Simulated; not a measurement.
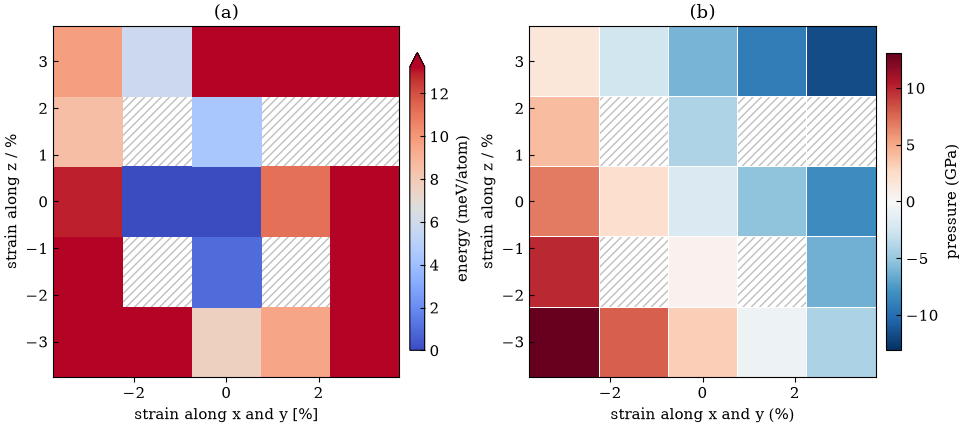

TiSi (Cmmm, No. 65; 2 atoms in the cell). The cell is strained homogeneously, by one strain along x and y and another along z, with fractional coordinates fixed (x along [1 0 0], z along [0 0 1] of the conventional cell). The first coordinate is: strain along x and y; the second: strain along z. The scan uses a 5 × 5 grid. At 5 points there is no value. Points are written as (first, second). All energies are given in meV/atom relative to the lowest grid point. The reference cell is the one listed in the database, not relaxed at this level. Method: DFT r2SCAN, scalar-relativistic, plane waves, PAW. Settings: cutoff 500 eV, k-mesh 18×18×12 in the order of the run's cell vectors, gaussian smearing 0.15 eV, no spin polarisation.

Panel (a) is the energy; panel (b) is the computed pressure, in GPa.

The picture shows one coloured cell a grid point, one colour for all values above the top of the scale, hatched blanks where no value was computed.

Question: How does the pressure vary over the map, and what is it at the lowest grid point?

Answer: It runs from −11.7 GPa at (3.0 %, 3.0 %) to 13.1 GPa at (−3.0 %, −3.0 %). At the lowest grid point, (0.0 %, 0.0 %), it is −1.9 GPa.
